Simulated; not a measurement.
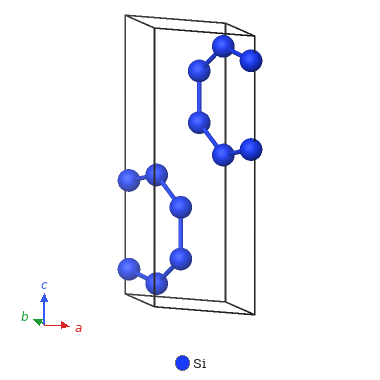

The system is Si (Cmcm, No. 63; 12 atoms in the cell); the picture shows the reference structure. The energy is mapped over two homogeneous strains (x along [1 0 0], y along [0 1 0], z along [0 0 1] of the conventional cell). The first coordinate is: engineering shear strain xy; the second: equal normal strain along x and y. Nothing is relaxed (fractional coordinates fixed). The scan uses a 9 × 9 grid; 45 points were computed and 36 follow by symmetry. Points are written as (first, second). All energies are given in meV/atom relative to the lowest grid point. The band gap closes in part of the range. Level of theory: DFT LDA, scalar-relativistic, plane waves, PAW. Settings: cutoff 420 eV, k-mesh 10×10×4 in the order of the run's cell vectors, gaussian smearing 0.03 eV, no spin polarisation.

Its coordinates:

```xyz
12
Lattice="1.8997 -5.3206 0.0000 1.8997 5.3206 0.0000 0.0000 0.0000 12.5702" Properties=species:S:1:pos:R:3 pbc="T T T"
Si    1.8997   -2.7355   11.8786
Si    1.8997    2.7355    0.6917
Si    1.8997   -2.7355    6.9768
Si    1.8997    2.7355    5.5934
Si    1.8997    0.7587    1.9764
Si    1.8997   -0.7587   10.5939
Si    1.8997    0.7587    4.3087
Si    1.8997   -0.7587    8.2615
Si    1.8997   -5.0131   11.4298
Si    1.8997    5.0131    1.1404
Si    1.8997   -5.0131    7.4256
Si    1.8997    5.0131    5.1447
```

Range: engineering shear strain xy from −30.0 to 30.0 %; equal normal strain along x and y from −15.00 to 15.00 %.

Q: Predict the map.

A: The lowest grid point is at (0.0 %, 0.00 %). It is the only kind of minimum in the scanned range. The highest grid point, (−30.0 %, −15.00 %), lies 1725 meV/atom above the lowest. Round the minimum the two coordinates are nearly uncoupled.

```csv
"second ↓, first →",−30.0,−22.5,−15.0,−7.5,0.0,7.5,15.0,22.5,30.0
15.00,639,571,519,487,476,487,519,571,639
11.25,505,417,351,310,296,310,351,417,505
7.50,407,296,213,163,146,163,213,296,407
3.75,360,224,122,61,40,61,122,224,360
0.00,383,221,99,25,0,25,99,221,383
−3.75,500,311,166,79,49,79,166,311,500
−7.50,739,521,354,251,217,251,354,521,739
−11.25,1133,884,693,576,537,576,693,884,1133
−15.00,1725,1440,1224,1092,1049,1092,1224,1440,1725
```

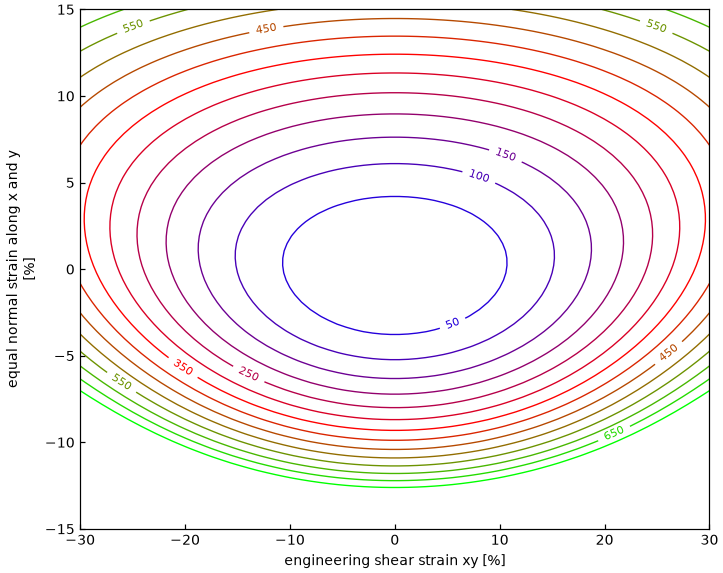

In the figure: contour lines labelled in meV/atom (none above 700). Between grid points the surface is interpolated.

Each point was launched as `dft run input.yaml --threads 4 --pin off --max-ram 8192MiB --backend cpu --events-out ev --progress --plain --runs-dir out`. Time for the 45 points that were run: 13 min on 4 threads of Arm Neoverse V2, with other jobs on the host.

PAW datasets: the set soft_1.
